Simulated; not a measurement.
Structure data:

```xyz
4
Lattice="3.3842 0.0000 0.0000 0.0000 3.3842 0.0000 0.0000 0.0000 4.5769" Properties=species:S:1:pos:R:3 pbc="T T T"
Na    0.0000    0.0000    0.0000
F     0.0000    0.0000    2.2885
Na    1.6921    1.6921    2.2885
F     1.6921    1.6921    0.0000
```

**Say what kind of structure these coordinates give.**

Its composition is NaF. The structure has I4/mmm (No. 139) symmetry and a body-centred tetragonal lattice. Cell content 2 Na, 2 F; Z = 2. The neighbours of Na are six F in an octahedral arrangement at 2.29 to 2.39 Å. F is coordinated by six Na in an octahedral arrangement at 2.29 to 2.39 Å. The bonds build a three-dimensional framework.

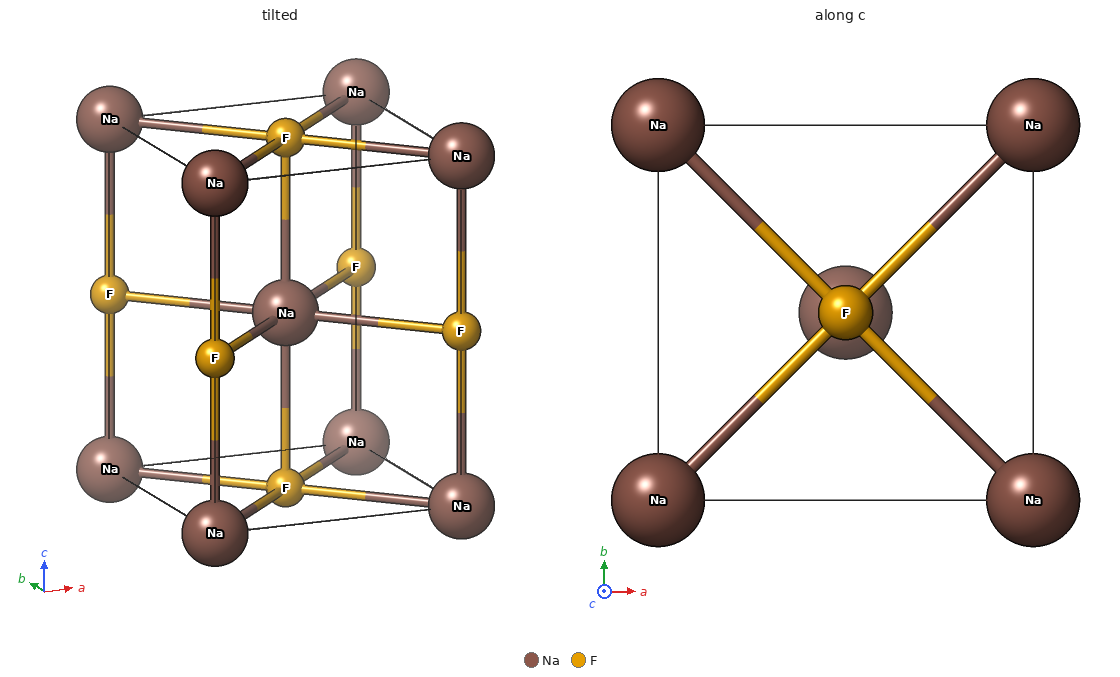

Figure: ball-and-stick view slightly off an axis and along the c axis. The outline marks the conventional unit cell. Colours: sodium brown, fluorine orange.

Its origin is a measured structure from the Crystallography Open Database. The cell was then strained or its atoms displaced on purpose. It went into a calculation with the program.

Cost: the PBEsol single point behind this (2 atoms in its input) took 1.2 s on one thread of Arm Neoverse V2, with a peak memory of 0.27 GiB. Launch command: `dft run input.yaml --threads 1 --pin off --max-ram 2560MiB --backend cpu --events-out ev --progress --plain --runs-dir out`. The host was shared, so the time is rough. The program was a development build.
